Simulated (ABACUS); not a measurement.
System: zincblende GaSb, space group F-43m, 2 atoms in the primitive cell. The cell is scaled uniformly. Computed with ABACUS 3.10.1: PBE, SG15 ONCV 1.2 PBE, no spin polarisation, no spin-orbit coupling, 6×6×6 k mesh, 1102 eV cutoff, Fermi-Dirac smearing of 0.05 eV.

At a = 6.159 Å the lowest conduction levels at the points plotted lie −0.09 eV (Γ), 0.38 eV (L) and 0.94 eV (X) above the valence top at Γ.

### How does each level move from a = 5.993 Å to a = 6.238 Å?

Γ falls by 0.86 eV, L falls by 0.25 eV and X rises by 0.13 eV. Straight lines against ln V have slopes of −7.2 eV at Γ, −2.1 eV at L and +1.1 eV at X. The gap at Γ closes near a = 6.132 Å, by interpolation; on the side of negative values the bands are inverted.

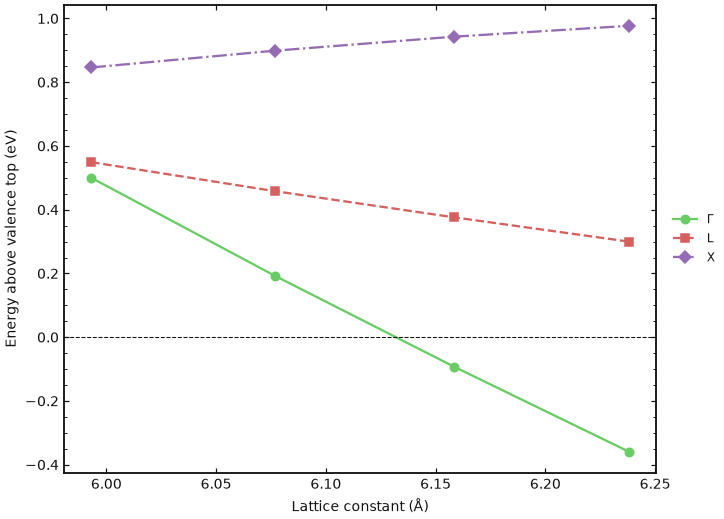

Lowest conduction level at each named k point, counted from the valence-band top at Γ. A negative value at Γ means that the s-like level, then filled, lies under the p-like triplet: the bands are inverted and there is no gap.

| cell | Γ (eV) | L (eV) | X (eV) | pressure (GPa) |
| --- | --- | --- | --- | --- |
| a = 5.993 Å | 0.50 | 0.55 | 0.85 | 6.2 |
| a = 6.077 Å | 0.19 | 0.46 | 0.90 | 3.4 |
| a = 6.159 Å | −0.09 | 0.38 | 0.94 | 1.2 |
| a = 6.238 Å | −0.36 | 0.30 | 0.98 | −0.6 |

Spin-orbit coupling is left out, which matters for Sb. LDA, GGA and most meta-GGA functionals understate gaps. Measured GaSb has a positive gap at its own volume; this functional understates it.

Cost: 4 timed runs behind this (PBE equation of state; inputs of 2 atoms) took 4.9 to 5.6 s of wall time each, on 4 MPI ranks of Intel Xeon 6975P-C (Granite Rapids). Launch command: `OMP_NUM_THREADS=1 mpirun -np 4 abacus > log`. The hosts were shared, so the times are rough.
